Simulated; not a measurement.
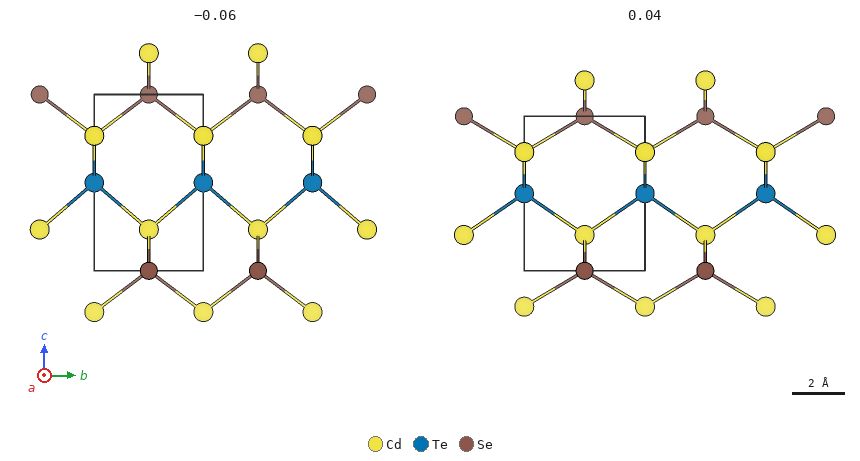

Solid Cd2TeSe (set up in P-4m2), under biaxial strain in the a–b plane (c and atoms relaxed), with energies (extrapolated to zero smearing) counted from the relaxed crystal, which is the row at zero. The picture shows the first and the last member. The picture is a ball-and-stick view of the cell of the calculation, repeated 1 × 2 × 1 with one cell outlined, seen along the a axis.

Computed with an electronic-structure code: DFT PBE, scalar-relativistic, plane waves, PAW. Settings: plane-wave cutoff 420 eV; k-point mesh 8 × 8 × 6; occupations gaussian; smearing width 0.02 eV; no spin polarisation; force threshold 0.008 eV/Å.

```
strain  energy (meV/atom)  a (Å)  c (Å)  band gap (eV)
 −0.06              32.95  4.264  6.890           0.22
 −0.04              14.02  4.355  6.729           0.30
 −0.02               3.33  4.446  6.564           0.36
   0.0               0.00  4.536  6.394           0.40
  0.02                  ?      ?      ?              ?
  0.04              12.24  4.718  6.039           0.26
```

Question: One row is withheld. What does the calculation give there?

Answer: A parabola through three neighbouring rows (−0.02, 0.0, 0.04) gives, with Lagrange weights, (−0.3333)(3.33) + (1.0000)(0.00) + (0.3333)(12.24) = 2.97 meV/atom. The calculation gives 3.21 meV/atom (a = 4.627 Å, c = 6.219 Å). The estimate is 0.24 meV/atom too low. For the gap a parabola through the rows −0.02, 0.0, 0.04 gives 0.37 eV, and the calculation 0.36 eV (semilocal gaps, lower than measured ones as a rule). From the first member to the last: Cd–Se 2.673 → 2.743 Å, Cd–Te 2.811 → 2.861 Å.

The whole series:

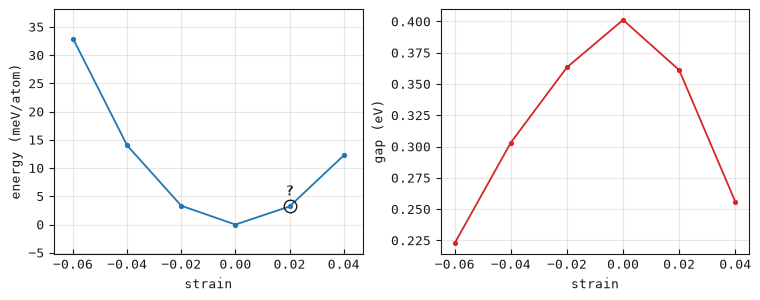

Wall-clock times with 4 atoms in the input, where recorded: PBE single point, 32 s; PBE cell relaxation (5 runs), 2.3 to 3.5 min each. They ran on one thread of Arm Neoverse V1. Launch command: `dft run input.yaml --threads 1 --pin off --max-ram 2560MiB --backend cpu --events-out ev --progress --plain --runs-dir out`. This isn't a like-for-like benchmark. The hosts were shared, and the program was a development build.
